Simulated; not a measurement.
A structure file:

Space group I4/mmm (No. 139). a = 3.916 Å, b = 3.916 Å, c = 5.710 Å, α = 90.00°, β = 90.00°, γ = 90.00°
```json
{"atom": "In", "site": "2a", "symmetry": "4/mmm", "x": "0.0000", "y": "0.0000", "z": "0.0000"}
{"atom": "P", "site": "2b", "symmetry": "4/mmm", "x": "0.5000", "y": "0.5000", "z": "0.0000"}
```

Give a crystallographic description of this input.

The stoichiometry is InP. The space group is I4/mmm (No. 139); the lattice is body-centred tetragonal. It has 4 atoms to the cell (2 In, 2 P). Each In atom has six P in an octahedral arrangement at 2.77 to 2.85 Å around it. Each P has six In in an octahedral arrangement at 2.77 to 2.85 Å. The bonds build a three-dimensional framework.

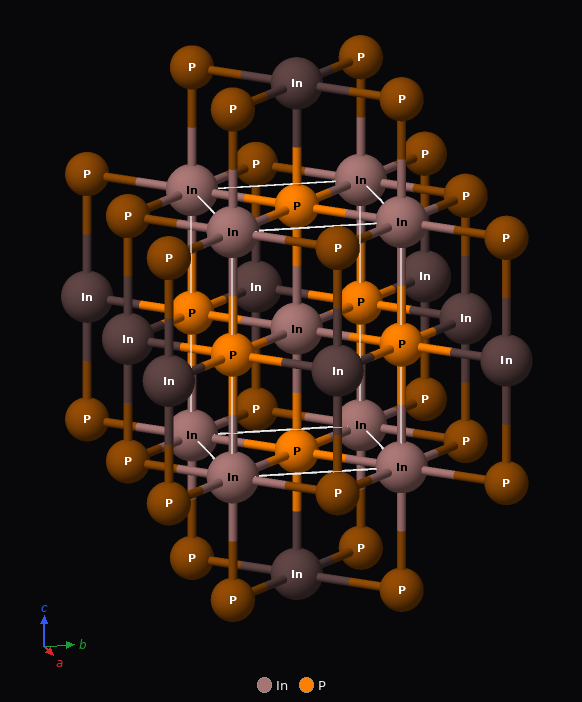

Ball-and-stick representation of a periodic structure, projected slightly off an axis. The box is the conventional unit cell; atoms on or close to its faces, edges and corners are drawn wherever they repeat. Bonds that leave the box are completed with the atoms at their other ends, in fainter colours.

The structure comes from a structure as deposited in the Crystallography Open Database. The cell was then strained or its atoms displaced on purpose. It was the input of a calculation with the program.

At this level of theory the cell isn't at rest (stretched, at -5 GPa), so its distances can differ from those at equilibrium, the more so the softer the solid.

The run behind this (2 atoms in its input) took 11 s (wall time) on one thread of Arm Neoverse V1, with a peak memory of 0.53 GiB. The command was `dft run input.yaml --threads 1 --pin off --max-ram 3072MiB --backend cpu --events-out ev --progress --plain --runs-dir out`. The host was shared with other jobs. The program was a development build.
